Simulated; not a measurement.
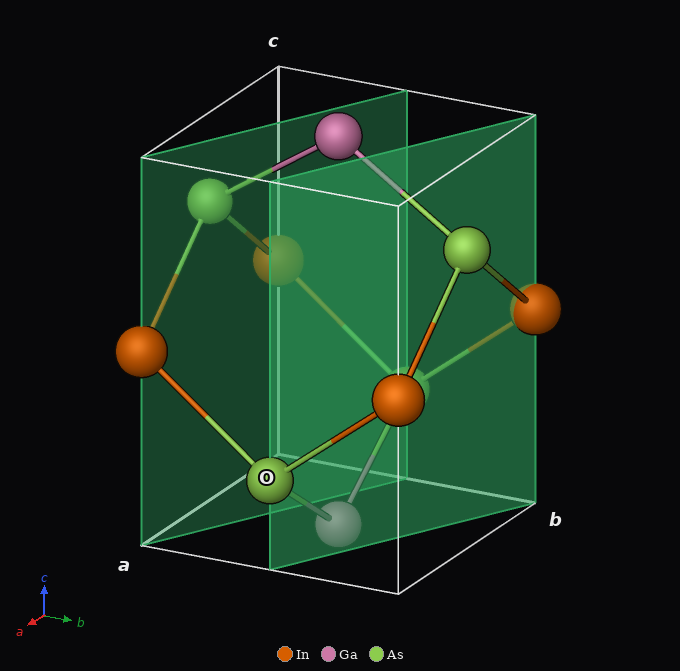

For InGaAs₂, the end point of a relaxation with DFT PBEsol, scalar-relativistic, plane waves, PAW: every member of one family of equally spaced planes, hx + ky + lz = a whole number, that cuts the unit cell is shaded (one member passes through the origin O, touching the cell only at an edge or corner). All values are computed from the atomic coordinates in the standard setting (tolerance 0.002 Å).

a = 4.144 Å, b = 4.144 Å, c = 5.905 Å, α = 90.00°, β = 90.00°, γ = 90.00°.

> Index the planes.

(1 2 0); the opposite sign names the same planes. The member next to the origin meets the axes a at 1, b at 1/2, c never.

> What is the spacing?

d = 1.853 Å.

> Which atoms of the cell lie in these planes (within 0.03 Å)?

The In atom, 1 of the 2 As.

Time and hardware: a run of the PBEsol cell relaxation behind this (4 atoms in its input) took 56 s of wall time on one thread of AMD EPYC 9R45 (Zen 5), with a peak memory of 0.62 GiB. The host was shared with other jobs. The program was a development build.
